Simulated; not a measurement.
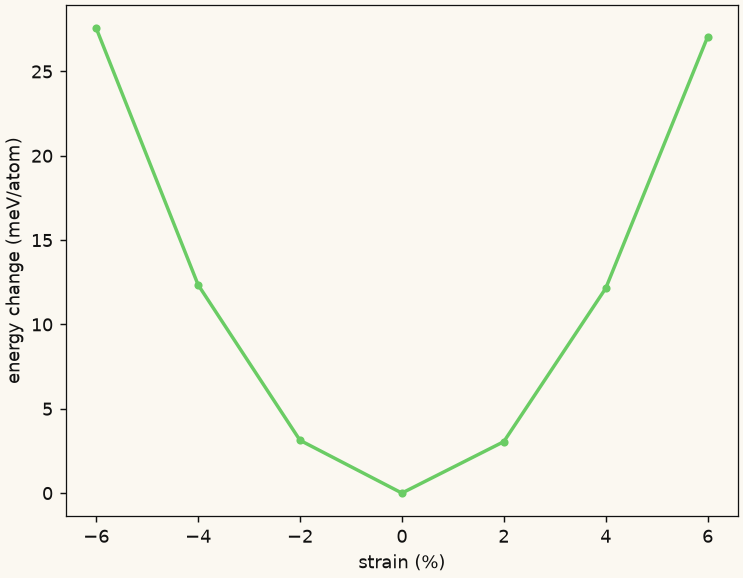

Computed with an electronic-structure code: energy, stress and cell of a relaxed crystal along a series of strains, atoms and what the cell freedom names relaxed within the symmetry; plane waves with PAW datasets, Γ-centred k mesh; energies extrapolated to zero smearing. Level: PBE, no spin polarisation.

wave cutoff 420 eV; k mesh 12×12×6; occupations Gaussian; smearing width 0.02 eV; strain kind stretch along c with a and b held; cell freedom cell held, only c stretched.

Cell as given: a = 3.279 Å, b = 3.279 Å, c = 5.293 Å, α = 90.00°, β = 90.00°, γ = 120.00°; 4 atoms.

Caption: Energy change against strain for ZnO, space group P6_3mc (No. 186).

The energy rises on both sides of the starting structure, which is therefore the lowest of these points. The energy change is 27.57 meV/atom at strain −6 % and 27.05 meV/atom at 6 %; the lowest computed point is at strain 0 % (0.00 meV/atom).

Limits of the calculation: a crossing between the sampled k points may be missed.

One of the inputs:
```
crystal:
  lattice:
    - [3.2793907632, 0.0, 0.0]
    - [-1.6396953816, 2.8400357098, 0.0]
    - [0.0, 0.0, 5.2932331693]
  atoms:
    - { symbol: Zn, position: [0.6666666667, 0.3333333333, 0.5006044114] }
    - { symbol: Zn, position: [0.3333333333, 0.6666666667, 0.0006044114] }
    - { symbol: O, position: [0.6666666667, 0.3333333333, 0.8797055886] }
    - { symbol: O, position: [0.3333333333, 0.6666666667, 0.3797055886] }
basis:
  ecutwfc: 420
kpoints:
  mp_grid: { grid: [12, 12, 6] }
hamiltonian:
  xc: pbe
scf:
  occupations: { method: gaussian, width: 0.02 }
output:
  forces: true
  stress: true
  eigenvalues: true
```

Launched with:
```bash
dft run input.yaml --threads 1 --pin off --max-ram 2560MiB --backend cpu --events-out ev --progress --plain --runs-dir out
```

Wall times with 4 atoms in the input: PBE single point, 8.1 s on one thread of Arm Neoverse V1; PBE relaxation (6 runs), 27 to 34 s each on one thread of Arm Neoverse V2. The times give a sense of scale, and aren't a controlled comparison. The hosts were shared, so the times are rough. The program was a development build.
